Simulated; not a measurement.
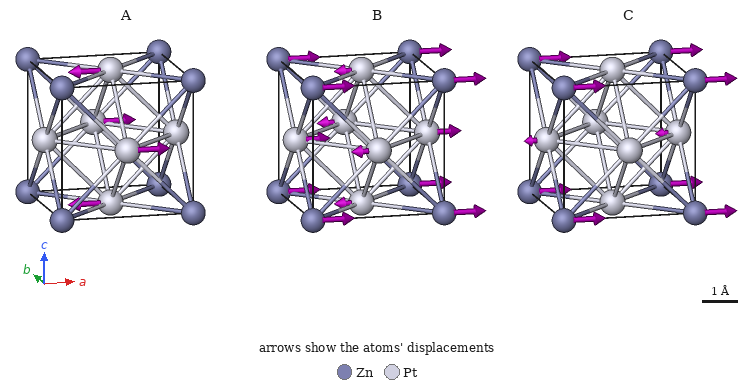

Modes of solid ZnPt3 at 1.02 times its rest volume, space group Pm-3m (No. 221), at the zone centre (one member of each degenerate set). Displacements are drawn as purple arrows; their common scale and sign are arbitrary. Style: ball-and-stick. Shown: the cell of the calculation, slightly off an axis.

Computed with an electronic-structure code, DFT PBEsol, scalar-relativistic, plane waves, PAW.

The frequencies depend somewhat on the k-mesh and the smearing.

Which are infrared-active and which Raman-active?

A is T₂u, silent by symmetry (neither infrared- nor Raman-active) (105 cm⁻¹). B is T₁u, infrared-active by symmetry (187 cm⁻¹). C is T₁u, infrared-active by symmetry (128 cm⁻¹). The crystal has a centre of inversion, so no mode is both. In a metal the free carriers screen the infrared response.

Run time: a run of the PBEsol phonon calculation behind this took 11 min of wall time on one thread of Arm Neoverse V1, with a peak memory of 2 GiB. The host was shared, and the program was a development build.
